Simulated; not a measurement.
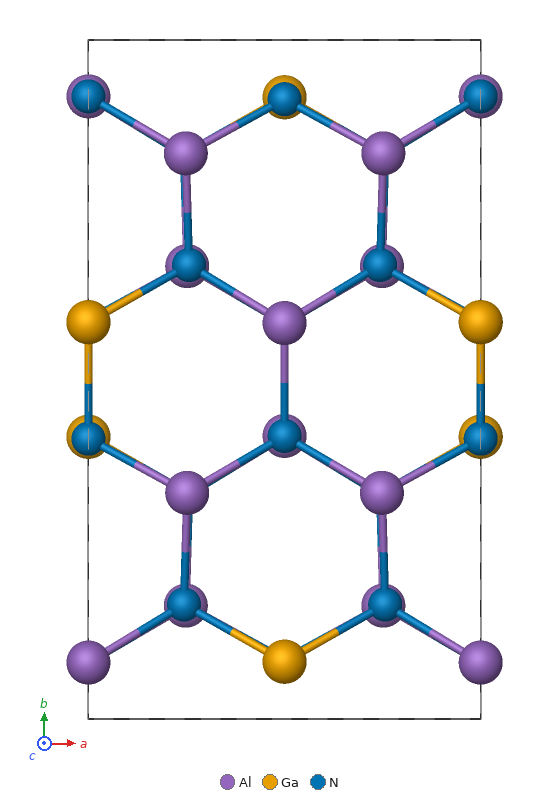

A ball-and-stick rendering, viewed along the c axis. The conventional unit cell (solid box) is repeated to 1×1×2 cells.

The lattice constants are a = 6.30 Å, b = 10.91 Å, c = 5.08 Å, α = 90.00°, β = 90.00°, γ = 90.00°.

The composition is Al₃GaN₄.

**Identify the Bravais lattice.**

Base-centred orthorhombic.

**What are the neighbours of Al?**

Four N in a tetrahedral arrangement at about 1.9 Å.

**How do the bonded atoms link up through the crystal?**

The bonds build a three-dimensional framework.

It derives from a structure listed in the Materials Project, with elements exchanged, so it need not be a known form of the compound. The final geometry of a relaxation with the program, DFT PBE, scalar-relativistic, plane waves, PAW is shown.

Cost: the PBE cell relaxation behind this (16 atoms in its input) took 2.7 min of wall time on 2 threads of Arm Neoverse V1, with a peak memory of 0.65 GiB. The host was shared, and the program was a development build.
